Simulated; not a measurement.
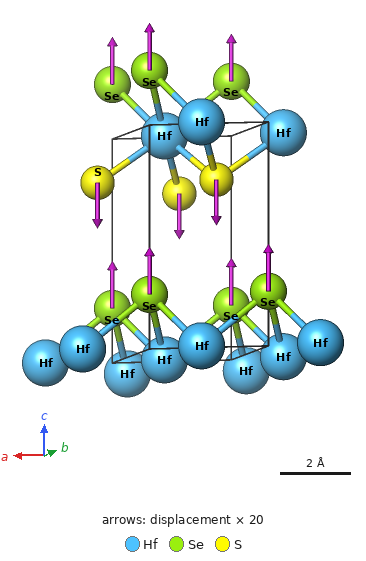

A relaxation of crystalline HfSeS (set up in P3m1). The starting structure is drawn; purple arrows show the displacements, 20 times their true length.

A ball-and-stick model of the cell of the calculation, seen from a free direction.

Case: equal strain along all axes, cell held, atoms relaxed: -6.0 %.

Level of theory: DFT PBE, scalar-relativistic, plane waves, PAW. Settings: plane-wave cutoff 420 eV; k-point mesh 9 × 9 × 4; occupations gaussian; smearing width 0.02 eV; no spin polarisation; atoms relaxed in a fixed cell; force threshold 0.008 eV/Å; at most 40 steps.

What happened in the run?

Answer. The Se atom moves most: 0.069 Å along +c. By element the largest moves are Se 0.069 Å, S 0.066 Å, Hf 0.003 Å. The cell doesn't change. Among the contacts that change: Hf–Se 2.603 → 2.649 Å, Hf–S 2.470 → 2.507 Å. The space group stays P3m1 (No. 156). The energy falls by 59.5 meV per cell of the calculation in 3 accepted moves (4 points after the start). The largest force component goes from 0.9 to 0.00072 eV/Å. The line search rejected the trial step at point 1 of the run, counted from 0. The run took of the order of 50 core-seconds on a shared host.
